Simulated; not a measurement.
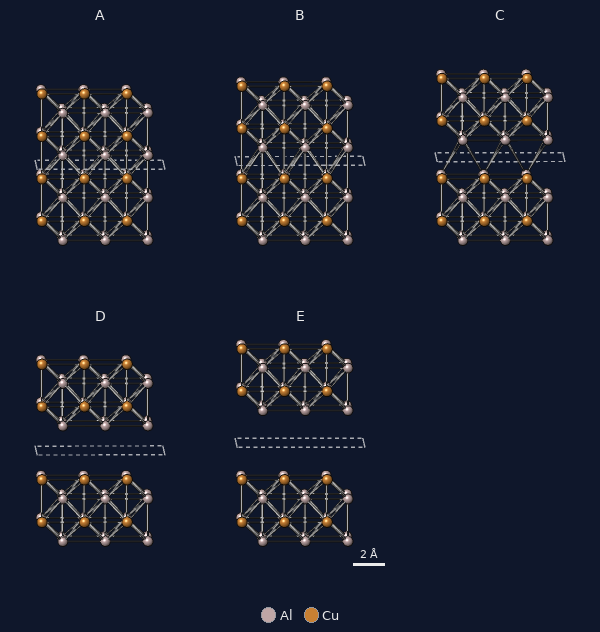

Frames of a one-coordinate scan of solid Al3Cu (P4/mmm). The picture is a ball-and-stick view of the layers on both sides of the dashed plane, seen from the side, nearly along that plane.

Method: DFT r2SCAN, scalar-relativistic, plane waves, PAW. Settings: plane-wave cutoff 500 eV; k-point mesh 17 × 6 × 6; occupations gaussian; smearing width 0.15 eV; no spin polarisation. Energies (free energies at the smearing named) are counted from the relaxed crystal.

Which coordinate changes from frame to frame?

The crystal is pulled apart rigidly along the normal of the (1 0 0) plane of the conventional cell, at a cut between a plane of Al/Cu below and one of Al above, 1.39 Å apart. In the frames the opening is 0.00 Å (A), 0.50 Å (B), 1.00 Å (C), 2.00 Å (D), 3.00 Å (E). One cut stands in each cell, which starts 8.3 Å high; nothing is relaxed, and the dashed outline marks the cut. Their energies are 0.000 J/m², 0.543 J/m², 1.267 J/m², 2.167 J/m², 2.517 J/m².

Timing: 5 of the runs behind this (r2SCAN single point; inputs of 12 atoms) needed 90 s to 3.7 min of wall time each (median 3 min), on 2 threads of virtual AMD Turin (Zen 5). The hosts were shared, so the times are rough. The program was a development build.
